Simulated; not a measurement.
A series of calculations on CsCdF3

Part 1: Relaxation

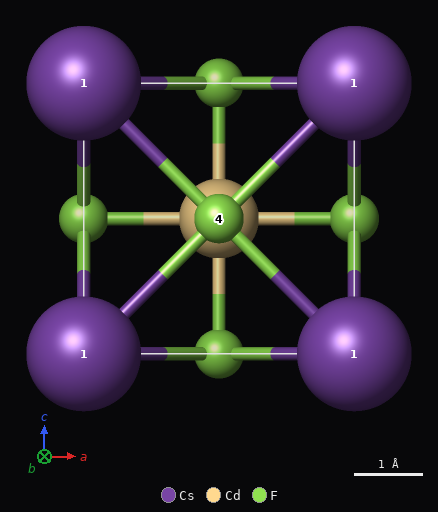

Crystalline CsCdF3 (set up in Pm-3m), before the relaxation. The picture is a ball-and-stick view of the cell of the calculation, seen along the b axis.

Case: relaxed at 50 GPa.

All numbers below come from DFT PBEsol, scalar-relativistic, plane waves, PAW.

The input:
```yaml
crystal:
  lattice:
    - [4.0286774996, 0.0, 0.0]
    - [0.0, 4.0286774996, 0.0]
    - [0.0, 0.0, 4.0286774996]
  atoms:
    - { symbol: Cs, position: [0.0, 0.0, 0.0] }
    - { symbol: Cd, position: [0.5, 0.5, 0.5] }
    - { symbol: F, position: [0.0, 0.5, 0.5] }
    - { symbol: F, position: [0.5, 0.0, 0.5] }
    - { symbol: F, position: [0.5, 0.5, 0.0] }
basis:
  ecutwfc: 420
kpoints:
  mp_grid: { grid: [6, 6, 6] }
hamiltonian:
  xc: pbesol
scf:
  occupations: { method: gaussian, width: 0.02 }
output:
  forces: true
  stress: true
  eigenvalues: true
relax:
  adjacent_minimum: "off"
  f_tol: 0.008
  max_steps: 50
  cell: { stress_tol: 0.08, p_target: 50.0 }
```

Run as
```bash
dft run input.yaml --threads 1 --pin off --max-ram 2560MiB --backend cpu --events-out ev --progress --plain --runs-dir out
```

Q: Where does the relaxation end?

A: Over 4 accepted moves (6 points after the start) the energy rises by 0.628 eV per cell of the calculation. With the target pressure of 50 GPa, the enthalpy E + pV changes by −62.3 meV per cell of the calculation. All forces vanish by symmetry, so only the cell relaxes. The pressure goes from 41.25 to 50.00 GPa. The SCF was repeated twice at an unchanged geometry on a basis and grid sized afresh for the cell, which shifted the energy by 6.1 meV per cell of the calculation at most. No atom moves by more than 0.005 Å relative to the cell. The volume changes by −3.4 %, with a = b = c 4.029 → 3.983 Å (−1.1 %). Some distances before and after: Cs1–Cd2 3.489 → 3.449 Å, Cs1–F3 2.849 → 2.816 Å, Cd2–F3 2.014 → 1.991 Å. The space group stays Pm-3m (No. 221).

History of the run:

| step | E − E(0), meV/atom | pressure, GPa | volume, Å³/atom | note |
| --- | --- | --- | --- | --- |
| 0 | 0.00 | 41.25 | 13.077 |  |
| 1 | 221.26 | 57.01 | 12.342 |  |
| 2 | 117.11 | 49.71 | 12.658 |  |
| 3 | 121.02 | 49.99 | 12.646 |  |
| 4 | 122.24 | 49.77 | 12.646 | same geometry, new basis |
| 5 | 125.46 | 50.00 | 12.635 |  |
| 6 | 125.52 | 50.00 | 12.635 | same geometry, new basis |

The end point in the same view:

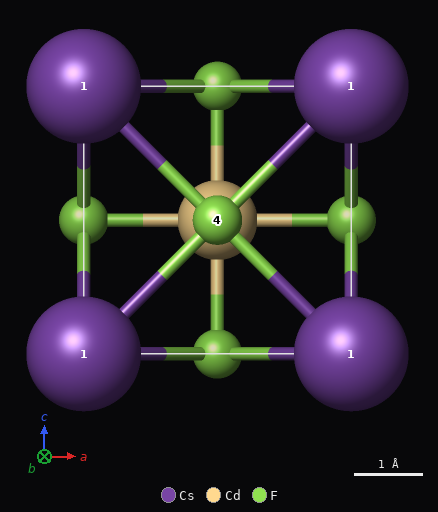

Part 2: Relaxation

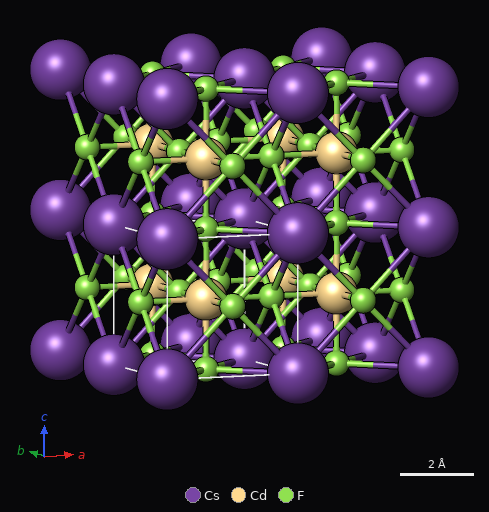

Starting structure of a crystal of CsCdF3 (set up in Pm-3m). Style: ball-and-stick. Shown: the cell of the calculation, repeated 2 × 2 × 2 with one cell outlined, slightly off an axis.

Case: relaxed at 90 GPa.

Theory: DFT PBEsol, scalar-relativistic, plane waves, PAW.

The input:
```yaml
crystal:
  lattice:
    - [3.8779492802, 0.0, 0.0]
    - [0.0, 3.8779492802, 0.0]
    - [0.0, 0.0, 3.8779492802]
  atoms:
    - { symbol: Cs, position: [0.0, 0.0, 0.0] }
    - { symbol: Cd, position: [0.5, 0.5, 0.5] }
    - { symbol: F, position: [0.0, 0.5, 0.5] }
    - { symbol: F, position: [0.5, 0.0, 0.5] }
    - { symbol: F, position: [0.5, 0.5, 0.0] }
basis:
  ecutwfc: 420
kpoints:
  mp_grid: { grid: [6, 6, 6] }
hamiltonian:
  xc: pbesol
scf:
  occupations: { method: gaussian, width: 0.02 }
output:
  forces: true
  stress: true
  eigenvalues: true
relax:
  adjacent_minimum: "off"
  f_tol: 0.008
  max_steps: 50
  cell: { stress_tol: 0.08, p_target: 90.0 }
```

Run as
```bash
dft run input.yaml --threads 1 --pin off --max-ram 2560MiB --backend cpu --events-out ev --progress --plain --runs-dir out
```

> Where does the relaxation end?

Over 4 accepted moves (6 points after the start) the energy rises by 221 meV per atom. With the target pressure of 90 GPa, the enthalpy E + pV changes by −20.3 meV per atom. All forces vanish by symmetry, so only the cell relaxes. Pressure: 75.32 GPa at the start and 90.00 GPa at the end. At 2 points the geometry stayed and the basis and grid were re-selected for the new cell (energy shift of 1.2 meV per atom at most each time). The atoms keep their places relative to the cell (all moves are under 0.005 Å). The drawn cell changes as follows: a = b = c 3.878 → 3.830 Å (−1.2 %); the volume changes by −3.7 %. Near-neighbour distances that change, for instance: Cs1–Cd2 3.358 → 3.317 Å, Cs1–F3 2.742 → 2.708 Å, Cd2–F3 1.939 → 1.915 Å. The space group stays Pm-3m (No. 221).

Step by step:

| step | E − E(0), meV/atom | pressure, GPa | volume, Å³/atom | note |
| --- | --- | --- | --- | --- |
| 0 | 0.00 | 75.32 | 11.664 |  |
| 1 | 428.81 | 104.35 | 10.887 |  |
| 2 | 206.66 | 89.40 | 11.258 |  |
| 3 | 215.16 | 89.98 | 11.242 |  |
| 4 | 216.41 | 89.72 | 11.242 | same geometry, new basis |
| 5 | 220.59 | 90.00 | 11.235 |  |
| 6 | 220.66 | 90.00 | 11.235 | same geometry, new basis |

After the run, drawn alike:

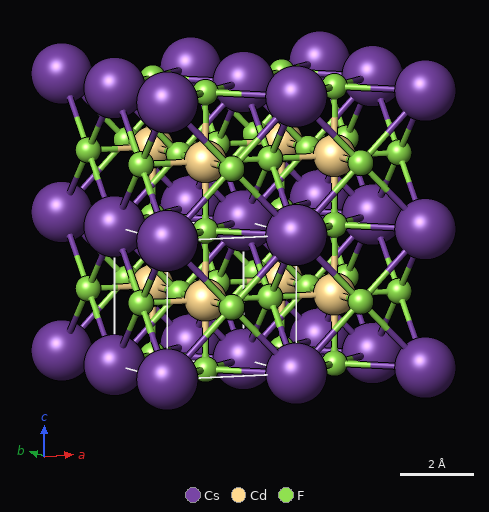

Part 3: Series

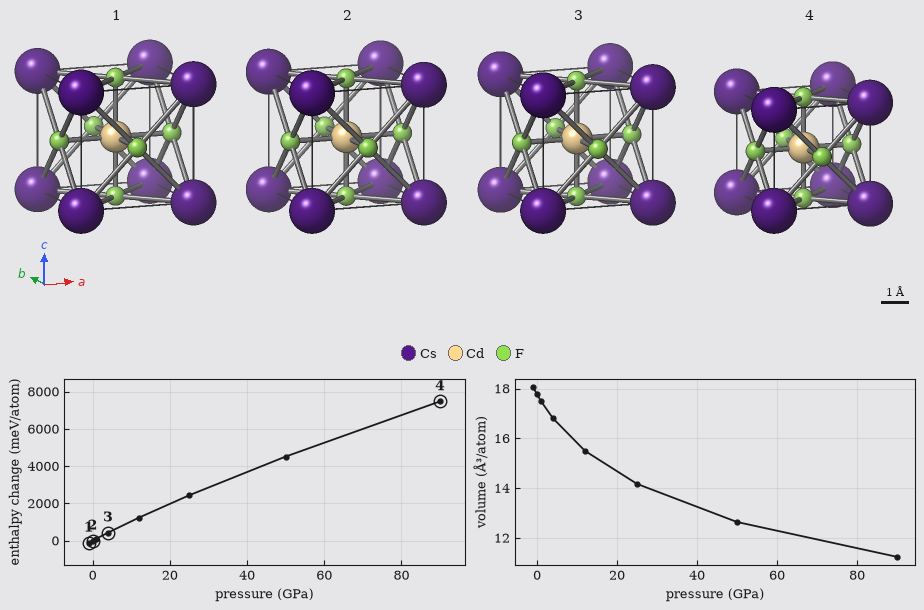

Members of a series of calculations on a crystal of CsCdF₃ (set up in Pm-3m), marked on the first curve. The picture is a ball-and-stick view of the cell of the calculation, seen slightly off an axis.

All numbers below come from DFT PBEsol, scalar-relativistic, plane waves, PAW. Settings: plane-wave cutoff 420 eV; k-point mesh 6 × 6 × 6; occupations gaussian; smearing width 0.02 eV; no spin polarisation.

Describe the series.

The structure is relaxed at several pressures. 1 (pressure −1.0 GPa): enthalpy change −112 meV/atom, volume 18.05 Å³ per atom. 2 (pressure 0.0 GPa): enthalpy change 0.0 meV/atom, volume 17.77 Å³ per atom. 3 (pressure 4.0 GPa): enthalpy change 431 meV/atom, volume 16.80 Å³ per atom. 4 (pressure 90.0 GPa): enthalpy change 7477 meV/atom, volume 11.23 Å³ per atom. The rest compares 1 with 4. The drawn cell changes as follows: a = b = c 4.486 → 3.830 Å (−14.6 %); the volume changes by −37.8 %. Among the bonded contacts that change: Cs–F 3.172 → 2.708 Å, Cd–F 2.243 → 1.915 Å.

Cost: 7 of the runs behind this (inputs of 5 atoms) took 8.3 to 19 s of wall time each (median 12 s), on one thread of Intel Xeon Platinum 8488C (Sapphire Rapids). The hosts were shared with other jobs. The program was a development build.
